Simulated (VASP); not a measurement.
GaAs: space group P6_3mc (No. 186), a = 4.053 Å, b = 4.053 Å, c = 6.680 Å, α = 90.00°, β = 90.00°, γ = 120.00°. Origin: the geometry relaxed with VASP Kohn-Sham DFT of a periodic cell, PBE, VASP PAW PBE potentials, recommended in VASP. Forms under 0.4 % of the area are left out. Forms are taken in the Laue class: a face and its opposite count as one form.

Estimate the growth shape by the BFDH rule (face distance proportional to 1/d, absences counted).

Answer. The forms computed, by share of the surface:

```json
{"form": "{100}", "faces": "6", "d (Å)": "3.510", "share of area (%)": "40.4"}
{"form": "{101}", "faces": "12", "d (Å)": "3.107", "share of area (%)": "39.4"}
{"form": "{002}", "faces": "2", "d (Å)": "3.340", "share of area (%)": "20.2"}
```

The crystal is roughly equant (blocky). Widths along a, b and c stand as 1.00 : 1.00 : 0.91.

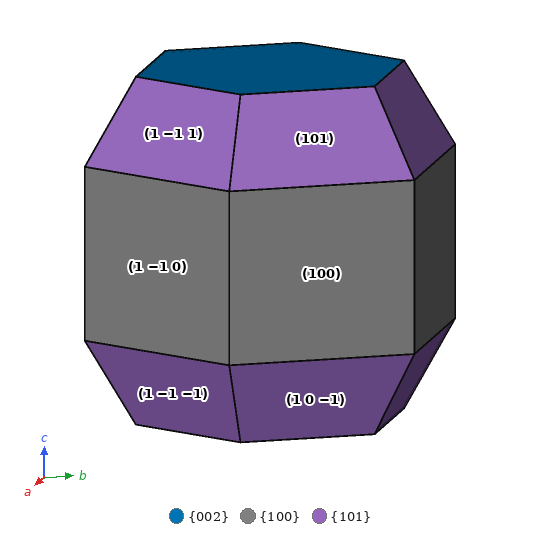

The computed shape, faces indexed. The rule is geometric and ignores bonding and growth conditions.

The PBE cell relaxation behind this (4 atoms in its input) took 2.2 min of wall time on one MPI rank of AMD EPYC 9R45 (Zen 5). Command: `mpirun -np 1 vasp_std > vasp.out`. The host was shared, so the time is rough.
